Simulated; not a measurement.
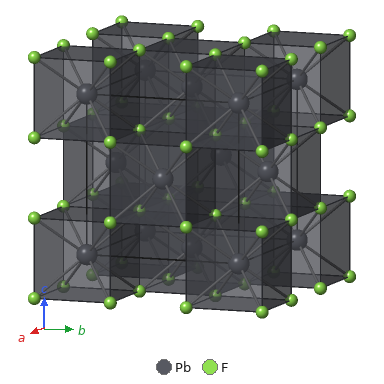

System: PbF₂, space group Fm-3m (No. 225). The picture shows the conventional cell.

Structure:
```cif
data_structure
_symmetry_space_group_name_H-M 'P 1'
_symmetry_Int_Tables_number 1
_cell_length_a 4.1912
_cell_length_b 4.1912
_cell_length_c 4.1912
_cell_angle_alpha 60.000
_cell_angle_beta 60.000
_cell_angle_gamma 60.000
_cell_volume 52.06
loop_
_atom_site_label
_atom_site_type_symbol
_atom_site_fract_x
_atom_site_fract_y
_atom_site_fract_z
_atom_site_occupancy
Pb1 Pb 0.00000 0.00000 0.00000 1
F1 F 0.25000 0.25000 0.25000 1
F2 F 0.75000 0.75000 0.75000 1
```

Method: volume and cell lengths of one structure relaxed by several density functionals; plane waves with PAW datasets, Γ-centred k mesh. All runs: no spin polarisation.

```tsv
setting	value
occupations	Gaussian
smearing width	0.02 eV
```

The space group named is that of the starting cell.

Describe the result: the volume by functional. The cases: LDA; PBE; PBE+D3(BJ).

LDA gives 16.36 Å³/atom, PBE+D3(BJ) 17.66 Å³/atom and PBE 18.00 Å³/atom.

| functional | volume (Å³/atom) | gap on the k mesh (eV) |
| --- | --- | --- |
| LDA | 16.36 | 4.247 |
| PBE | 18.00 | 4.422 |
| PBE+D3(BJ) | 17.66 | 4.422 |

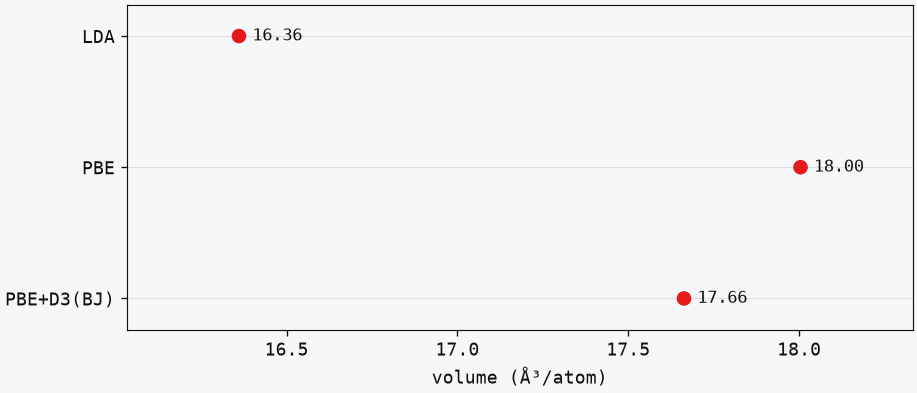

Wall time of the runs with 3 atoms in the input, where recorded: PBE cell relaxation, 8.9 s on one thread of Arm Neoverse V2; PBE+D3(BJ) cell relaxation, 10 s on one thread of Intel Xeon at 2.8 GHz (Skylake/Cascade Lake); LDA cell relaxation, 10 s on one thread of Arm Neoverse V2. Each time covers all that its run computed. The hosts were shared, so the times are rough. The program was a development build.
